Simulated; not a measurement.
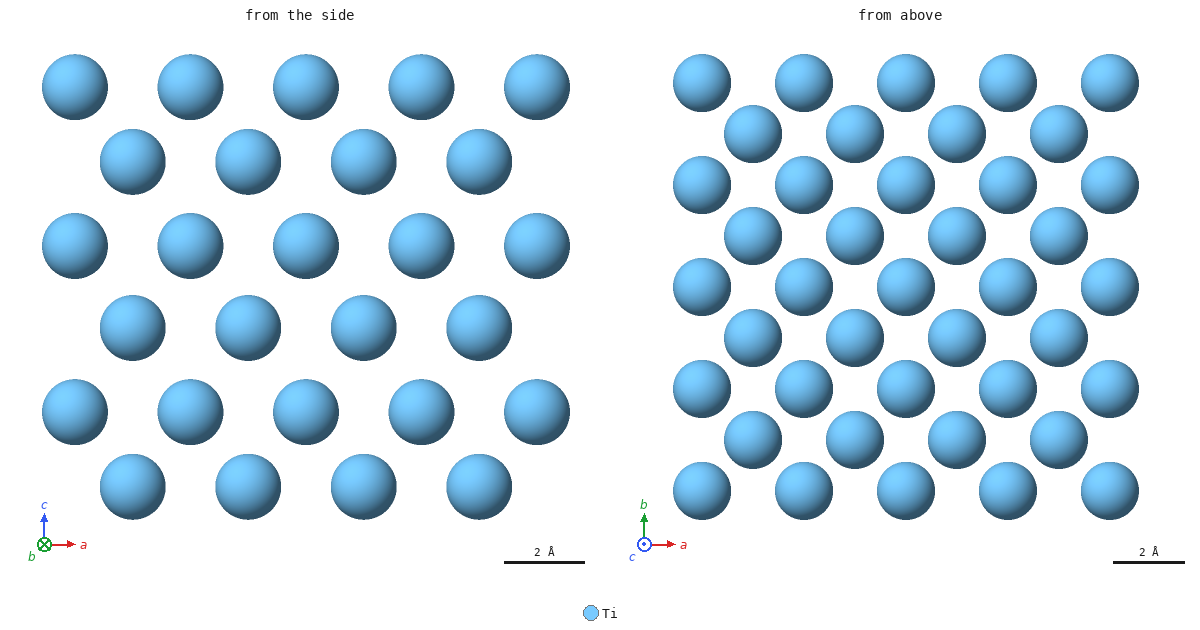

A spheres-only picture of a periodic slab, seen from the side and from above. The surface normal points up in side views; the vacuum is left out. 4×4 cells are drawn in the plane, with atoms at the edges repeated.

The cell holds 6 Ti. The slab was cut from bulk Ti (Fm-3m).

What height do the atoms span?

Answer. About 10 Å from the lowest to the highest atom.

Give the sequence of planes from the top.

Answer. Six planes: Ti / Ti / Ti / Ti / Ti / Ti.

What is the orientation of the surface?

Answer. (1 0 0).

Setup: DFT PBE, scalar-relativistic, plane waves, PAW; wavefunction cutoff 420 eV, a 12×12×1 k-point grid, Gaussian smearing of 0.1 eV, no spin polarisation.

How much energy takes an electron from the Fermi level to the vacuum on each side?

Answer. 4.01 eV on both faces.

Origin of the cell: a structure based on an entry of the Crystallography Open Database, from which, or from its relaxed cell, a slab was cut. The atoms were relaxed in a fixed cell with the program, DFT PBE, scalar-relativistic, plane waves, PAW.

Cost: the PBE relaxation behind this (6 atoms in its input) took 2.9 min (wall time) on one thread of AMD EPYC 7R43 (Zen 3), with a peak memory of 0.56 GiB. The host was shared, so the time is rough. The program was a development build.
